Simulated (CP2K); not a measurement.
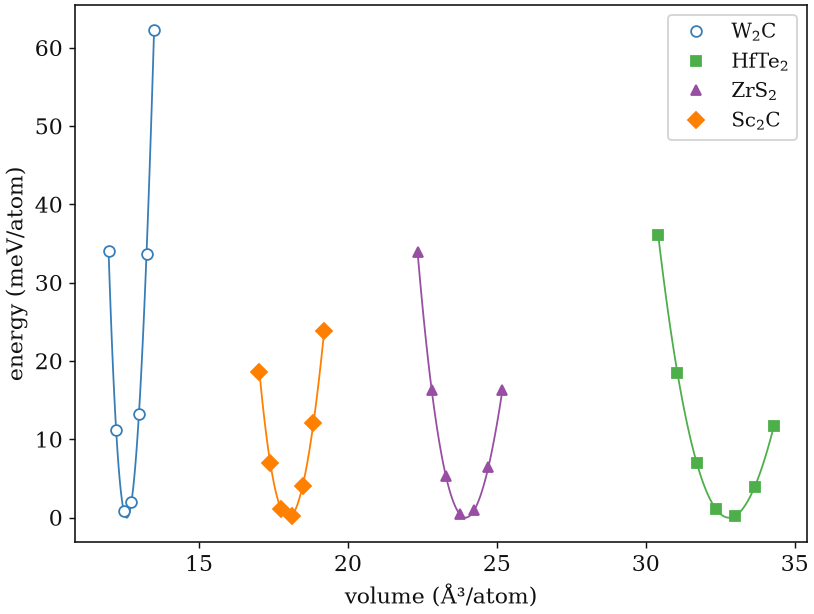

The plot gives the computed energy against volume, with one curve for each compound, for HfTe₂, Sc₂C, W₂C and ZrS₂ (all in space group P-3m1 (No. 164)).

Computed with CP2K 2026.2: DFT in Gaussian orbitals with a plane-wave density, no spin polarisation; energies at scaled volumes of the given cell, shape and fractions fixed, counted from the fit's minimum, third-order Birch-Murnaghan fit. Level: PBE.

| setting | value |
| --- | --- |
| occupations | Fermi–Dirac |
| smearing width | 0.05 eV |
| potentials | GTH PBE with UZH TZVP basis |
| density cutoff | 6123 eV |

Settings that differ: W2C: k mesh 10×10×6; HfTe2: k mesh 8×8×4; ZrS2: k mesh 8×8×5; Sc2C: k mesh 9×9×5.

Order the curves by fitted equilibrium volume, smallest first.

W₂C 12.575, Sc₂C 17.997, ZrS₂ 23.950, HfTe₂ 32.797 Å³/atom.

Order the curves by fitted bulk modulus, smallest first.

HfTe₂ 58.8, ZrS₂ 89.1, Sc₂C 104.8, W₂C 337.9 GPa.

Caveats: the atomic fractions, and in a volume scan the shape, are frozen while scaling, which makes layered, chain and framework solids too stiff.

Run times: 4 timed runs behind this (PBE equation of state; inputs of 3 atoms) needed 97 s to 14 min of wall time each, on one thread of AMD EPYC 9R45 (Zen 5) or Arm Neoverse V1. The hosts were shared with other jobs.
